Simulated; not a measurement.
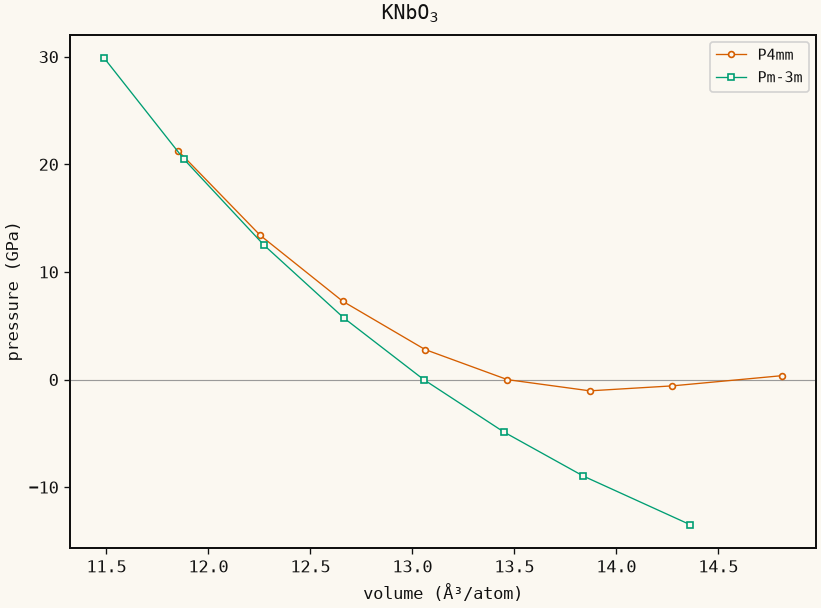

The plot gives the computed pressure against volume, with one curve for each structure, for KNbO₃.

Method: third-order Birch-Murnaghan fit to density functional energies at scaled volumes of the given relaxed cell, shape and atoms relaxed at each volume (as far as symmetry leaves them free); energies count from the fitted minimum; plane waves with PAW datasets, Γ-centred k mesh. Level: PBE, no spin polarisation.

- wave cutoff: 420 eV
- k mesh: 8×8×8
- occupations: Gaussian
- smearing width: 0.02 eV

Q: Order the curves by fitted equilibrium volume, smallest first.

A: Pm-3m 13.06, P4mm 13.55 Å³/atom.

Q: Order the curves by fitted bulk modulus, smallest first.

A: P4mm 46, Pm-3m 175 GPa.

Caveats: poor fit (P4mm); pressure derivative unusual (P4mm).

The computed values:

P4mm:
```json
{"volume (Å³/atom)": "11.850", "pressure (GPa)": "21.28"}
{"volume (Å³/atom)": "12.254", "pressure (GPa)": "13.40"}
{"volume (Å³/atom)": "12.658", "pressure (GPa)": "7.28"}
{"volume (Å³/atom)": "13.062", "pressure (GPa)": "2.79"}
{"volume (Å³/atom)": "13.466", "pressure (GPa)": "-0.01"}
{"volume (Å³/atom)": "13.870", "pressure (GPa)": "-1.05"}
{"volume (Å³/atom)": "14.274", "pressure (GPa)": "-0.59"}
{"volume (Å³/atom)": "14.813", "pressure (GPa)": "0.36"}
```

Pm-3m:
```json
{"volume (Å³/atom)": "11.489", "pressure (GPa)": "29.87"}
{"volume (Å³/atom)": "11.881", "pressure (GPa)": "20.45"}
{"volume (Å³/atom)": "12.273", "pressure (GPa)": "12.48"}
{"volume (Å³/atom)": "12.664", "pressure (GPa)": "5.72"}
{"volume (Å³/atom)": "13.056", "pressure (GPa)": "-0.01"}
{"volume (Å³/atom)": "13.448", "pressure (GPa)": "-4.87"}
{"volume (Å³/atom)": "13.839", "pressure (GPa)": "-8.98"}
{"volume (Å³/atom)": "14.362", "pressure (GPa)": "-13.49"}
```

Wall times with 5 atoms in the input, where recorded: PBE single point (7 runs), 3 to 4.8 s each; PBE cell relaxation (2 runs), 16 s to 3.3 min each; PBE fixed-volume relaxation (7 runs), 84 s to 3.1 min each. They ran on one thread of Arm Neoverse V1. Launch command: `dft run input.yaml --threads 1 --pin off --max-ram 2560MiB --backend cpu --events-out ev --progress --plain --runs-dir out`. This isn't a like-for-like benchmark. The hosts were shared with other jobs. The program was a development build.
